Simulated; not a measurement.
# TiPt: fixed spin moment, part 2 of 4

Does TiPt want a moment, and how stiff is it? The total moment is held at a row of values. The runs shown use PAW.

DFT LDA; a database cell (COD). The steps go on from the part before.

### Step 7. Total moment held at 0.7 μB, PAW

Contents of input.yaml:

```yaml
crystal:
  lattice:
    - [3.192, 0.0, 0.0]
    - [0.0, 3.192, 0.0]
    - [0.0, 0.0, 3.192]
  atoms:
    - { symbol: Ti, position: [0.5, 0.5, 0.5], spin: 0.35 }
    - { symbol: Pt, position: [0.0, 0.0, 0.0], spin: 0.35 }
magnetization:
  spin_polarized: true
  initial_magnetization: 0.7
  spin_locking: { lock_magnetization: hard }
kpoints:
  mp_grid: { grid: [10, 10, 10] }
scf:
  occupations: { method: fermi_dirac, width: 0.08 }
  lower_state_search: "off"
hamiltonian:
  xc: lda
  pseudopotentials: { kind: paw }
output:
  forces: true
  stress: true
  eigenvalues: true
  write_density: true
  write_potential: true
  elf: true
  volumetric_format: npy
```

Command:

```console
> dft run input.yaml --threads 1 --pin off --max-ram 3072MiB --backend cpu --events-out ev --progress --plain --runs-dir out
```

The log of the run, shortened:

```text
Warning: output.stress: scf.convergence.dr2_threshold = 1e-7 eV (the SCF's general default) is looser than the 2e-10 eV advised for a printed stress (1e-10 eV for each atom of the cell: 2). What an SCF threshold leaves in a stress goes as its square root, and in the free energy as the [...]
Pseudopotentials: kind: paw
Pseudopotential: Ti, paw, valence charge 12, recommended cutoff 420 eV (normal)
Pseudopotential: Pt, paw, valence charge 18, recommended cutoff 420 eV (normal)
Functional definition: SPW92
[...]
Crystal: 2 atoms, lattice volume = 32.523 Å³
[...]
Free energy (F): -14696.772099 eV
[...]
E sigma→0 (E₀):  -14696.738720 eV
Entropy (-TS):   -0.066756 eV (-33.378 meV/atom)
Fermi energy:    17.985863 (↑ 18.091737, ↓ 17.879990) eV
[...]
--- Forces (eV/Å), atoms counted from 1 ---
  atom   1  Ti     0.00000000     0.00000000     0.00000000
  atom   2  Pt    -0.00000000     0.00000000    -0.00000000
[...]
--- Stress (GPa, compression-positive) ---
      -12.911979       0.000000       0.000000
        0.000000     -12.911979       0.000000
        0.000000       0.000000     -12.911979
  P = ⅓ Tr σ = -12.9120 GPa (-129.120 kbar)
--- Band table (eV; the first three rows and the last of 112) ---
[... band rows left out ...]
[...]
```

It took 6.2 s on 1 thread of Arm Neoverse V1, shared host; peak memory 0.33 GiB.

Read from it: total moment 0.70 μB; site moments Ti1 0.45, Pt2 0.12 μB; pressure -12.91 GPa; no gap.

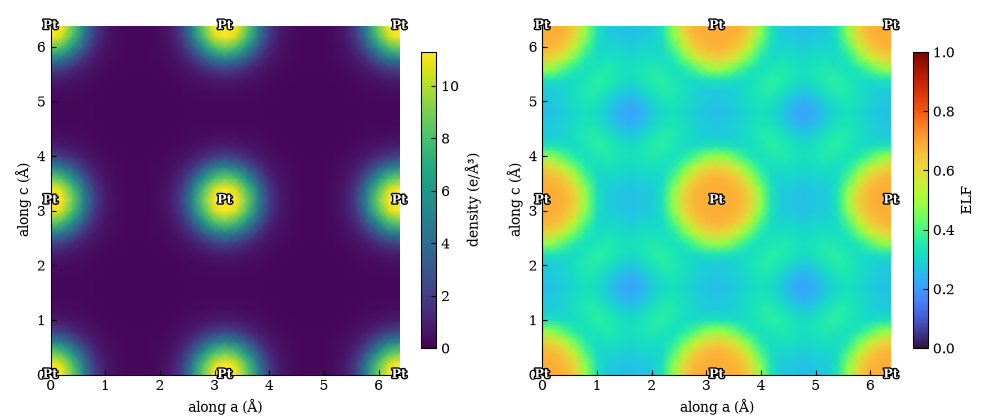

Density (left) and ELF (right) in a lattice plane of the grid's cell (edges 3.19 and 3.19 Å, at 0.000 of the third edge), which holds Pt. Only atoms in the plane are labelled. Both are smooth fields of the valence electrons: close to the nuclei they are not physical.

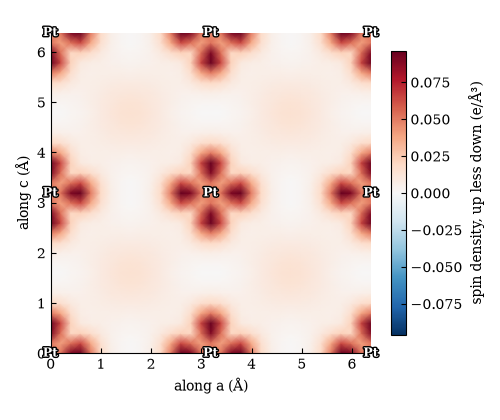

Spin density in a lattice plane of the grid's cell (edges 3.19 and 3.19 Å, at 0.000 of the third edge), which holds Pt.

### Step 8. Total moment held at 1 μB, PAW

Contents of input.yaml:

```yaml
crystal:
  lattice:
    - [3.192, 0.0, 0.0]
    - [0.0, 3.192, 0.0]
    - [0.0, 0.0, 3.192]
  atoms:
    - { symbol: Ti, position: [0.5, 0.5, 0.5], spin: 0.5 }
    - { symbol: Pt, position: [0.0, 0.0, 0.0], spin: 0.5 }
magnetization:
  spin_polarized: true
  initial_magnetization: 1.0
  spin_locking: { lock_magnetization: hard }
kpoints:
  mp_grid: { grid: [10, 10, 10] }
scf:
  occupations: { method: fermi_dirac, width: 0.08 }
  lower_state_search: "off"
hamiltonian:
  xc: lda
  pseudopotentials: { kind: paw }
output:
  forces: true
  stress: true
  eigenvalues: true
```

Command:

```console
> dft run input.yaml --threads 1 --pin off --max-ram 3072MiB --backend cpu --events-out ev --progress --plain --runs-dir out
```

The log of the run:

```text
Warning: output.stress: scf.convergence.dr2_threshold = 1e-7 eV (the SCF's general default) is looser than the 2e-10 eV advised for a printed stress (1e-10 eV for each atom of the cell: 2). What an SCF threshold leaves in a stress goes as its square root, and in the free energy as the threshold itself, and one threshold admits the most on a small cell: of the crystals measured, under no hybrid functional and no lock of the moments, on runs that ended without the residual-converged pass, on stresses that held no estimate of that error, the worst erred by over 100 MPa in a component at 1e-7 eV an atom and by under 5 at 1e-10. Set scf.convergence.dr2_threshold to 2e-10 eV or tighter. The threshold is an SCF's pass mark: one that does not reach it within its budget of iterations ends unconverged, or closes short of it on a stop that the run arms, and scf.convergence.dr2_threshold's page says what that costs each kind of run
[... 7 set-up lines as earlier in the session ...]
Crystal: 2 atoms, lattice volume = 32.523 Å³
Basis set: ecut = 420 eV, 619 PW (Γ)
Bands: 20, of which v1, the nominal top of the filled ones, is band 15 counted from 1 (14 counted from 0)
[... 2 set-up lines as earlier in the session ...]
Magnetic group: BNS 221.92 (UNI 1594), of the structure as read, at distance tolerance 3.2e-5 Å
k-points: 56 of 1000
[... 7 set-up lines as earlier in the session ...]
Initial density: superposition of atomic densities (chi_scale 0.1, normalization cell)
Starting moments: Σ|m| = 1 μB on 2 of 2 sites
[... 2 set-up lines as earlier in the session ...]
SCF iter   1: F=—  HF=-14697.861804 eV  |F-HF|=—  |Δ(HF+E_count)|=         —  Δρ=6.45e-2 (↑6.45e-2 ↓5.09e-2)  dr2=5.83e0  dr2_m=4.35e-2  M=1.000 μB ∫|m|=1.000 μB  β_m=0.30  ethr=3.10e-3  ⟨swp⟩=4.1  Hψ=8430  notcnv=0
preconditioner: auto → none  [metal: Δε(μ)=0.014 eV  Ē_g=5.252 eV  σ=0.080 eV  W_gap=0.04  n_scr=6 (ndim 8)  ℏωp=24.4 eV  f_vac=0.000  D(μ)=3.38/eV (n_scr^D=32)  sad-step TF]
SCF iter   2: F=—  HF=-14697.009585 eV  |F-HF|=—  |Δ(HF+E_count)|=   8.52e-1  Δρ=3.29e-2 (↑3.29e-2 ↓2.35e-2)  dr2=9.26e-1  dr2_m=2.83e-2  M=1.000 μB ∫|m|=1.000 μB  β_m=0.37  ethr=3.10e-3  ⟨swp⟩=2.1  Hψ=4212  notcnv=0
SCF iter   3: F=—  HF=-14696.824535 eV  |F-HF|=—  |Δ(HF+E_count)|=   1.85e-1  Δρ=2.62e-2 (↑2.62e-2 ↓1.50e-2)  dr2=8.47e-1  dr2_m=1.64e-2  M=1.000 μB ∫|m|=1.000 μB  β_m=0.32  ethr=3.09e-3  ⟨swp⟩=2.4  Hψ=3969  notcnv=0
SCF iter   4: F=—  HF=-14696.722536 eV  |F-HF|=—  |Δ(HF+E_count)|=   1.02e-1  Δρ=8.68e-3 (↑5.56e-3 ↓8.68e-3)  dr2=1.29e-2  dr2_m=8.72e-3  M=1.000 μB ∫|m|=1.000 μB  β_m=0.63  ethr=2.82e-3  ⟨swp⟩=2.0  Hψ=3368  notcnv=0
SCF iter   5: F=—  HF=-14696.734834 eV  |F-HF|=—  |Δ(HF+E_count)|=   1.23e-2  Δρ=3.08e-3 (↑9.86e-4 ↓3.08e-3)  dr2=1.03e-2  dr2_m=3.97e-4  M=1.000 μB ∫|m|=1.000 μB  β_m=0.65  ethr=4.30e-5  ⟨swp⟩=2.1  Hψ=3271  notcnv=0
SCF iter   6: F=—  HF=-14696.733450 eV  |F-HF|=—  |Δ(HF+E_count)|=   1.38e-3  Δρ=6.69e-4 (↑6.02e-4 ↓6.69e-4)  dr2=5.90e-5  dr2_m=1.03e-4  M=1.000 μB ∫|m|=1.000 μB  β_m=0.83  ethr=3.43e-5  ⟨swp⟩=1.2  Hψ=2318  notcnv=0
SCF iter   7: F=—  HF=-14696.733517 eV  |F-HF|=—  |Δ(HF+E_count)|=   6.65e-5  Δρ=3.43e-4 (↑3.43e-4 ↓1.70e-4)  dr2=1.58e-4  dr2_m=2.38e-6  M=1.000 μB ∫|m|=1.001 μB  β_m=0.91  ethr=1.97e-7  ⟨swp⟩=2.2  Hψ=3564  notcnv=0
SCF iter   8: F=—  HF=-14696.733498 eV  |F-HF|=—  |Δ(HF+E_count)|=   1.85e-5  Δρ=4.36e-5 (↑4.36e-5 ↓2.15e-5)  dr2=2.75e-6  dr2_m=3.84e-8  M=1.000 μB ∫|m|=1.001 μB  β_m=0.95  ethr=1.97e-7  ⟨swp⟩=1.9  Hψ=2614  notcnv=0
SCF iter   9: F=-14696.733498 eV  HF=-14696.733498 eV  |F-HF|=5.28e-9  |Δ(HF+E_count)|=   3.16e-7  Δρ=2.76e-6 (↑2.76e-6 ↓1.05e-6)  dr2=6.66e-9  dr2_m=3.49e-10  M=1.000 μB ∫|m|=1.001 μB  ethr=3.33e-10  ⟨swp⟩=3.0  Hψ=7387  notcnv=0
SCF 1 converged in 9 iterations: F = -14696.733498 eV  dr2 = 6.66e-9
SCF converged after 9 iterations
Stability checked in part: among states of this total moment the steps that led to this state did not find it unstable. No probe was made; neither looks for a lower state of another moment (fixed_total_moment; see scf.lower_state_search)
Magnetization: 1.0000 μB (15.5000 up, 14.5000 down)
Absolute magnetization: 1.0003 μB (∫|ρ↑−ρ↓|, with the PAW one-centre terms)
Spin contamination: 0.0027 ħ² per cell (⟨S²⟩ above its minimum at these occupations)
Per-site moments (μB) at R_I (Å): [(0.6251681814594772, 1.1402956491629703), (0.1873226844800792, 1.1402956491629703)]
Free energy (F): -14696.733498 eV
Harris-Foulkes:  -14696.733498 eV  (|F-HF|=5.28e-9)
Internal energy: -14696.667158 eV  (E = F + TS)
E sigma→0 (E₀):  -14696.700328 eV
Entropy (-TS):   -0.066340 eV (-33.170 meV/atom)
Fermi energy:    17.984105 (↑ 18.137119, ↓ 17.831092) eV
--- Per-component energies (eV) ---
  E_band       = -339.948541
  E_kinetic    = 909.531783
  E_local      = -2452.971306  (includes V_loc(G=0)·N_el)
  E_nonlocal   = 217.438935
  E_hartree    = 938.786280
  E_xc         = -357.473339
  E_vxc        = -424.912691  (∫ρ·V_xc dr)
  E_paw        = -10176.265083  (= ΣΔE_a)
  E_vpaw       = -466.609308  (= ΣTr[D̂ρ^β])
  E_aug_tail   = 0.000277  (compensation charges beyond the density's cutoff)
  E_ewald      = -3776.504524
  E_core_change = 0.789820  (= ΣΔE_core)
  E_smearing   = -0.066340  (= −TS)
  E_closure    = 0.000000  (closes the sum)
  Σ components = -14696.733498   (vs F -14696.733498, Δ=0.00e0)
--- Forces (eV/Å), atoms counted from 1 ---
  atom   1  Ti     0.00000000     0.00000000     0.00000000
  atom   2  Pt    -0.00000000    -0.00000000     0.00000000
  max |Σ_I F_I| component: 9.86e-30 eV/Å
--- Stress (GPa, compression-positive) ---
      -12.542405       0.000000       0.000000
       -0.000000     -12.542405       0.000000
        0.000000       0.000000     -12.542405
  P = ⅓ Tr σ = -12.5424 GPa (-125.424 kbar)
--- Band table (eV; the first three rows and the last of 112) ---
  k-point 0 ↑: bands = ["-80.9528", "-39.1875", "-35.0479", "-35.0479", "-35.0479", "-15.6557", "-15.6557", "-15.6557", "9.2858", "12.3431", "12.3431", "14.9623", "14.9623", "14.9623", "18.4443", "18.4443", "20.0439", "20.0439", "20.0439", "25.3054"]
  k-point 1 ↑: bands = ["-80.9527", "-39.1866", "-35.0520", "-35.0475", "-35.0475", "-15.6717", "-15.6551", "-15.6551", "9.4741", "12.4172", "12.4641", "14.9232", "14.9232", "15.0083", "18.3080", "18.4897", "19.7484", "19.7484", "19.9674", "24.4623"]
  k-point 2 ↑: bands = ["-80.9523", "-39.1844", "-35.0625", "-35.0464", "-35.0464", "-15.7134", "-15.6535", "-15.6535", "10.0104", "12.6269", "12.7996", "14.8236", "14.8236", "15.1352", "17.9374", "18.5662", "19.1305", "19.1305", "19.7613", "22.7710"]
  k-point 55 ↓: bands = ["-80.8599", "-38.5689", "-34.9839", "-34.9839", "-34.9839", "-15.2158", "-15.2158", "-15.2158", "13.3975", "13.3975", "13.3975", "16.3022", "16.3022", "16.3022", "16.6492", "16.6492", "20.5601", "20.5601", "21.8065", "26.3890"]
```

It took 4.2 s on 1 thread of Arm Neoverse V1, shared host; peak memory 0.33 GiB.

Result: total moment 1.00 μB; site moments Ti1 0.63, Pt2 0.19 μB; pressure -12.54 GPa; no gap.

### Step 9. Total moment held at 1.5 μB, PAW

Edit input.yaml of step 8 so:

```diff
@@ -6,7 +6,7 @@
   atoms:
-    - { symbol: Ti, position: [0.5, 0.5, 0.5], spin: 0.5 }
-    - { symbol: Pt, position: [0.0, 0.0, 0.0], spin: 0.5 }
+    - { symbol: Ti, position: [0.5, 0.5, 0.5], spin: 0.75 }
+    - { symbol: Pt, position: [0.0, 0.0, 0.0], spin: 0.75 }
 magnetization:
   spin_polarized: true
-  initial_magnetization: 1.0
+  initial_magnetization: 1.5
   spin_locking: { lock_magnetization: hard }
```

Command:

```console
> dft run input.yaml --threads 1 --pin off --max-ram 3072MiB --backend cpu --events-out ev --progress --plain --runs-dir out
```

The log of the run:

```text
Warning: output.stress: scf.convergence.dr2_threshold = 1e-7 eV (the SCF's general default) is looser than the 2e-10 eV advised for a printed stress (1e-10 eV for each atom of the cell: 2). What an SCF threshold leaves in a stress goes as its square root, and in the free energy as the threshold itself, and one threshold admits the most on a small cell: of the crystals measured, under no hybrid functional and no lock of the moments, on runs that ended without the residual-converged pass, on stresses that held no estimate of that error, the worst erred by over 100 MPa in a component at 1e-7 eV an atom and by under 5 at 1e-10. Set scf.convergence.dr2_threshold to 2e-10 eV or tighter. The threshold is an SCF's pass mark: one that does not reach it within its budget of iterations ends unconverged, or closes short of it on a stop that the run arms, and scf.convergence.dr2_threshold's page says what that costs each kind of run
[... 7 set-up lines as earlier in the session ...]
Crystal: 2 atoms, lattice volume = 32.523 Å³
Basis set: ecut = 420 eV, 619 PW (Γ)
Bands: 20, of which v1, the nominal top of the filled ones, is band 15 counted from 1 (14 counted from 0)
[... 2 set-up lines as earlier in the session ...]
Magnetic group: BNS 221.92 (UNI 1594), of the structure as read, at distance tolerance 3.2e-5 Å
k-points: 56 of 1000
[... 8 set-up lines as earlier in the session ...]
Starting moments: Σ|m| = 1.5 μB on 2 of 2 sites
[... 2 set-up lines as earlier in the session ...]
SCF iter   1: F=—  HF=-14697.763251 eV  |F-HF|=—  |Δ(HF+E_count)|=         —  Δρ=7.02e-2 (↑7.02e-2 ↓5.32e-2)  dr2=6.65e0  dr2_m=9.50e-2  M=1.500 μB ∫|m|=1.500 μB  β_m=0.30  ethr=3.10e-3  ⟨swp⟩=4.1  Hψ=8431  notcnv=0
preconditioner: auto → none  [metal: Δε(μ)=0.006 eV  Ē_g=5.216 eV  σ=0.080 eV  W_gap=0.02  n_scr=6 (ndim 8)  ℏωp=24.4 eV  f_vac=0.000  D(μ)=3.31/eV (n_scr^D=32)  sad-step TF]
SCF iter   2: F=—  HF=-14696.847525 eV  |F-HF|=—  |Δ(HF+E_count)|=   9.16e-1  Δρ=3.60e-2 (↑3.60e-2 ↓2.21e-2)  dr2=8.62e-1  dr2_m=6.48e-2  M=1.500 μB ∫|m|=1.500 μB  β_m=0.36  ethr=3.10e-3  ⟨swp⟩=2.1  Hψ=4300  notcnv=0
SCF iter   3: F=—  HF=-14696.669520 eV  |F-HF|=—  |Δ(HF+E_count)|=   1.78e-1  Δρ=2.58e-2 (↑2.58e-2 ↓1.19e-2)  dr2=5.87e-1  dr2_m=3.52e-2  M=1.500 μB ∫|m|=1.500 μB  β_m=0.33  ethr=2.87e-3  ⟨swp⟩=2.3  Hψ=4036  notcnv=0
SCF iter   4: F=—  HF=-14696.605136 eV  |F-HF|=—  |Δ(HF+E_count)|=   6.44e-2  Δρ=1.08e-2 (↑7.30e-3 ↓1.08e-2)  dr2=1.12e-2  dr2_m=1.91e-2  M=1.500 μB ∫|m|=1.500 μB  β_m=0.64  ethr=1.96e-3  ⟨swp⟩=2.0  Hψ=3387  notcnv=0
SCF iter   5: F=—  HF=-14696.623234 eV  |F-HF|=—  |Δ(HF+E_count)|=   1.81e-2  Δρ=3.56e-3 (↑8.66e-4 ↓3.56e-3)  dr2=1.22e-2  dr2_m=6.28e-4  M=1.500 μB ∫|m|=1.500 μB  β_m=0.70  ethr=3.73e-5  ⟨swp⟩=2.2  Hψ=3827  notcnv=0
SCF iter   6: F=—  HF=-14696.621711 eV  |F-HF|=—  |Δ(HF+E_count)|=   1.52e-3  Δρ=7.14e-4 (↑7.14e-4 ↓6.89e-4)  dr2=3.48e-5  dr2_m=1.31e-4  M=1.500 μB ∫|m|=1.501 μB  β_m=0.85  ethr=3.73e-5  ⟨swp⟩=1.5  Hψ=2576  notcnv=0
SCF iter   7: F=—  HF=-14696.621827 eV  |F-HF|=—  |Δ(HF+E_count)|=   1.16e-4  Δρ=4.08e-4 (↑4.08e-4 ↓3.59e-4)  dr2=3.47e-4  dr2_m=1.26e-6  M=1.500 μB ∫|m|=1.501 μB  β_m=0.85  ethr=1.16e-7  ⟨swp⟩=2.1  Hψ=3531  notcnv=0
SCF iter   8: F=—  HF=-14696.621780 eV  |F-HF|=—  |Δ(HF+E_count)|=   4.62e-5  Δρ=3.20e-5 (↑1.54e-5 ↓3.20e-5)  dr2=1.12e-6  dr2_m=4.21e-8  M=1.500 μB ∫|m|=1.501 μB  β_m=0.92  ethr=1.16e-7  ⟨swp⟩=2.0  Hψ=3097  notcnv=0
iter 9 did not close the SCF: its close was put off for a magnetic moment that had not settled (scf_convergence_deferred on its scf_iter line)
SCF iter   9: F=-14696.621780 eV  HF=-14696.621780 eV  |F-HF|=7.95e-9  |Δ(HF+E_count)|=   1.24e-7  Δρ=5.40e-6 (↑5.40e-6 ↓9.57e-7)  dr2=1.05e-8  dr2_m=2.47e-9  M=1.500 μB ∫|m|=1.501 μB  β_m=0.96  ethr=3.33e-10  ⟨swp⟩=2.7  Hψ=7262  notcnv=0
SCF iter  10: F=-14696.621780 eV  HF=-14696.621780 eV  |F-HF|=3.46e-11  |Δ(HF+E_count)|=  6.37e-11  Δρ=5.33e-7 (↑5.33e-7 ↓4.44e-7)  dr2=8.02e-11  dr2_m=4.68e-11  M=1.500 μB ∫|m|=1.501 μB  ethr=3.50e-11  ⟨swp⟩=1.8  Hψ=5873  notcnv=0
SCF 1 converged in 10 iterations: F = -14696.621780 eV  dr2 = 8.02e-11
SCF converged after 10 iterations
Stability checked in part: among states of this total moment the steps that led to this state did not find it unstable. No probe was made; neither looks for a lower state of another moment (fixed_total_moment; see scf.lower_state_search)
Magnetization: 1.5000 μB (15.7500 up, 14.2500 down)
Absolute magnetization: 1.5004 μB (∫|ρ↑−ρ↓|, with the PAW one-centre terms)
Spin contamination: 0.0039 ħ² per cell (⟨S²⟩ above its minimum at these occupations)
Per-site moments (μB) at R_I (Å): [(0.9106990478237376, 1.1402956491629703), (0.2911176084083265, 1.1402956491629703)]
Free energy (F): -14696.621780 eV
Harris-Foulkes:  -14696.621780 eV  (|F-HF|=3.46e-11)
Internal energy: -14696.569059 eV  (E = F + TS)
E sigma→0 (E₀):  -14696.595420 eV
Entropy (-TS):   -0.052721 eV (-26.360 meV/atom)
Fermi energy:    17.867205 (↑ 18.221222, ↓ 17.513189) eV
--- Per-component energies (eV) ---
  E_band       = -338.771213
  E_kinetic    = 910.069922
  E_local      = -2454.827657  (includes V_loc(G=0)·N_el)
  E_nonlocal   = 217.989189
  E_hartree    = 940.030102
  E_xc         = -357.510644
  E_vxc        = -424.971363  (∫ρ·V_xc dr)
  E_paw        = -10176.605544  (= ΣΔE_a)
  E_vpaw       = -467.091339  (= ΣTr[D̂ρ^β])
  E_aug_tail   = 0.000277  (compensation charges beyond the density's cutoff)
  E_ewald      = -3776.504524
  E_core_change = 0.789820  (= ΣΔE_core)
  E_smearing   = -0.052721  (= −TS)
  E_closure    = 0.000000  (closes the sum)
  Σ components = -14696.621780   (vs F -14696.621780, Δ=0.00e0)
--- Forces (eV/Å), atoms counted from 1 ---
  atom   1  Ti     0.00000000     0.00000000     0.00000000
  atom   2  Pt    -0.00000000     0.00000000    -0.00000000
  max |Σ_I F_I| component: 3.14e-29 eV/Å
--- Stress (GPa, compression-positive) ---
      -11.396359       0.000000      -0.000000
       -0.000000     -11.396359       0.000000
       -0.000000       0.000000     -11.396359
  P = ⅓ Tr σ = -11.3964 GPa (-113.964 kbar)
--- Band table (eV; the first three rows and the last of 112) ---
  k-point 0 ↑: bands = ["-80.9784", "-39.1709", "-35.0794", "-35.0794", "-35.0794", "-15.6465", "-15.6465", "-15.6465", "9.2234", "12.2849", "12.2849", "14.9290", "14.9290", "14.9290", "18.4102", "18.4102", "20.0382", "20.0382", "20.0382", "25.2474"]
  k-point 1 ↑: bands = ["-80.9783", "-39.1701", "-35.0835", "-35.0790", "-35.0790", "-15.6626", "-15.6459", "-15.6459", "9.4118", "12.3590", "12.4059", "14.8895", "14.8895", "14.9750", "18.2732", "18.4555", "19.7394", "19.7394", "19.9614", "24.4057"]
  k-point 2 ↑: bands = ["-80.9779", "-39.1678", "-35.0940", "-35.0779", "-35.0779", "-15.7047", "-15.6443", "-15.6443", "9.9486", "12.5688", "12.7415", "14.7890", "14.7890", "15.1017", "17.9009", "18.5309", "19.1168", "19.1168", "19.7547", "22.7190"]
  k-point 55 ↓: bands = ["-80.8379", "-38.2939", "-34.9596", "-34.9596", "-34.9596", "-14.9521", "-14.9521", "-14.9521", "13.4358", "13.4358", "13.4358", "16.4434", "16.4434", "16.4434", "16.6812", "16.6812", "20.8175", "20.8175", "21.8365", "26.5320"]
```

Wall time 4.7 s (1 thread of Arm Neoverse V1, shared host); peak memory 0.33 GiB.

In short: total moment 1.50 μB; site moments Ti1 0.91, Pt2 0.29 μB; pressure -11.40 GPa; no gap.

(Continued in part 3 of 4.)
